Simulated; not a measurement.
This input was run:

```
crystal:
  lattice:
    - [4.46946766, 0.0, 0.0]
    - [0.0, 2.7729614, 0.0]
    - [0.0, 0.0, 4.82512239]
  atoms:
    - { symbol: Ir, position: [0.25, 0.5, 0.32243262] }
    - { symbol: Ir, position: [0.75, 0.5, 0.67756738] }
    - { symbol: W, position: [0.25, 0.0, 0.82737775] }
    - { symbol: W, position: [0.75, 0.0, 0.17262225] }
kpoints:
  mp_grid: { grid: [8, 13, 8] }
  band_path:
    path:
      - [0.0, 0.0, 0.0]
      - [0.5, 0.0, 0.0]
      - [0.5, 0.5, 0.0]
      - [0.0, 0.5, 0.0]
      - [0.0, 0.0, 0.0]
      - [0.0, 0.0, 0.5]
      - [0.5, 0.0, 0.5]
      - [0.5, 0.5, 0.5]
      - [0.0, 0.5, 0.5]
    npoints: 8
scf:
  occupations: { method: fermi_dirac, width: 0.08 }
hamiltonian:
  xc: r2scan
  pseudopotentials: { kind: paw }
output:
  forces: true
  stress: true
  eigenvalues: true
  efg: { contact_densities: true }
  populations: true
  bader: true
  dos: { projected: true, de: 0.2, e_range: [-14, 8] }
```

Predict the main features of the band structure and density of states. The path is Γ–X–S–Y–Γ–Z–U–R–T.

A metal: 7 bands cross the Fermi level along this path. At R the nearest levels lie 1.26 eV below and 0.31 eV above the Fermi level. The density of states at the Fermi level is about 2.4 per eV and cell (mean within 0.25 eV), or 0.59 per atom. By projected weight, the states within 0.3 eV of the Fermi level are W 5d (60 %) and Ir 5d (35 %).

Spin-orbit coupling is left out, which matters for Ir and W.

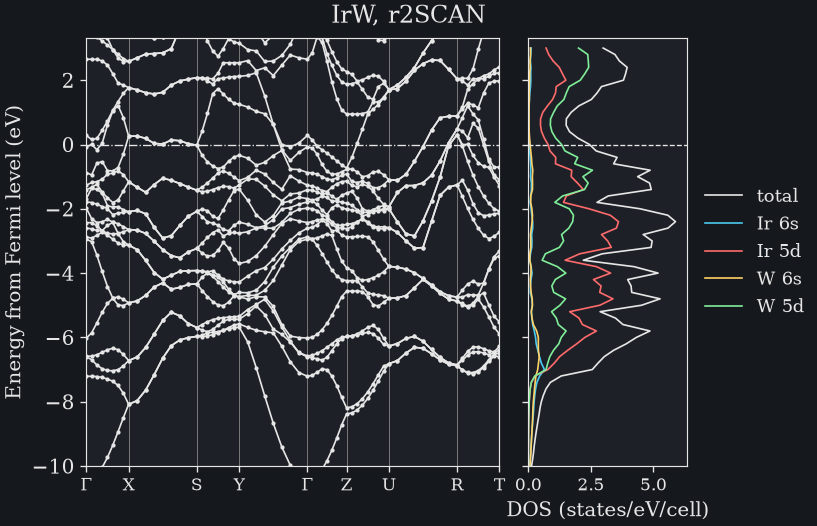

Band structure and density of states. Energies are counted from the Fermi level. The path runs straight from each named point to the next. The partial curves are projected on Löwdin-orthogonalised atomic shells.

The picture comes from a calculation with the program.

The run behind this (4 atoms in its input) needed 86 s of wall time on one thread (processor not recorded). The program was a development build.
